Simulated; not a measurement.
System: ScF₃, space group Pm-3m (No. 221).

Structure:
```xyz
4
Lattice="2.8724 1.6584 2.3464 -2.8724 1.6584 2.3464 0.0000 -3.3168 2.3464" Properties=species:S:1:pos:R:3 pbc="T T T"
Sc    0.0000    0.0000    0.0000
F     1.4361   -2.4874    3.5196
F     1.4361    2.4874    3.5196
F    -2.8722    0.0000    3.5196
```

How it was computed, with an electronic-structure code: third-order Birch-Murnaghan fit to density functional energies at scaled volumes of the given relaxed cell, shape and atoms relaxed at each volume (as far as symmetry leaves them free); energies count from the fitted minimum; plane waves with PAW datasets, Γ-centred k mesh. Level: PBE, no spin polarisation.

```tsv
setting	value
wave cutoff	420 eV
k mesh	6×6×6
occupations	Gaussian
smearing width	0.02 eV
```

What does the calculation give for the energy above the minimum, pressure and gap on the k mesh against volume? The volume takes the values 14.754, 15.257, 15.760, 16.263, 16.766, 17.269, 17.772, 18.442 Å³/atom.

A third-order Birch–Murnaghan fit gives V0 = 16.77 Å³/atom, B0 = 89.6 GPa and B′ = 4.4. The energy above the minimum is 85.3 meV/atom at volume 14.754 Å³/atom and 39.4 meV/atom at 18.442 Å³/atom; the lowest computed point is at volume 16.766 Å³/atom (0.0 meV/atom), in a single well. The pressure falls from 15.19 GPa at volume 14.754 Å³/atom to −6.91 GPa at 18.442 Å³/atom, and changes sign near 16.77 Å³/atom. The gap on the k mesh stays open and runs from 6.813 eV at volume 14.754 Å³/atom to 5.627 eV at 18.442 Å³/atom.

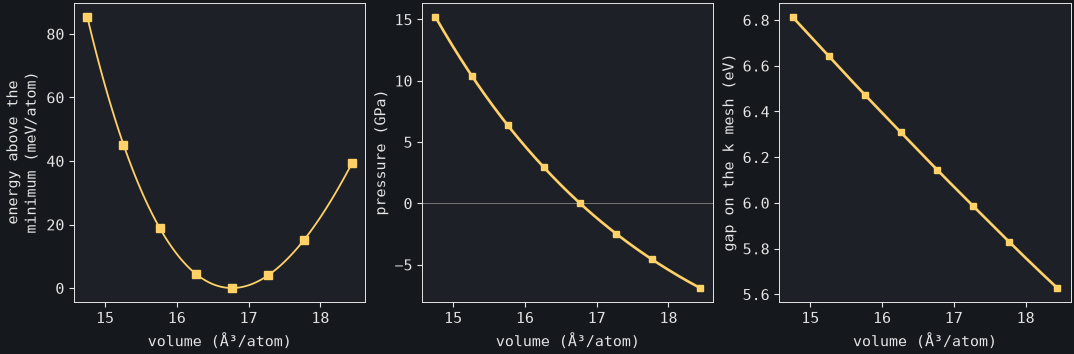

Wall-clock times with 4 atoms in the input, where recorded: PBE fixed-volume relaxation (7 runs), 3.9 to 4.6 s each on one thread (processor not recorded); PBE cell relaxation, 10 s on one thread of Intel Xeon 6975P-C (Granite Rapids). Launch command of the longest: `dft run input.yaml --threads 1 --pin off --max-ram 3072MiB --backend cpu --events-out ev --progress --plain --runs-dir out`. Each time covers all that its run computed. Some hosts were shared, so the times are rough. The program was a development build.
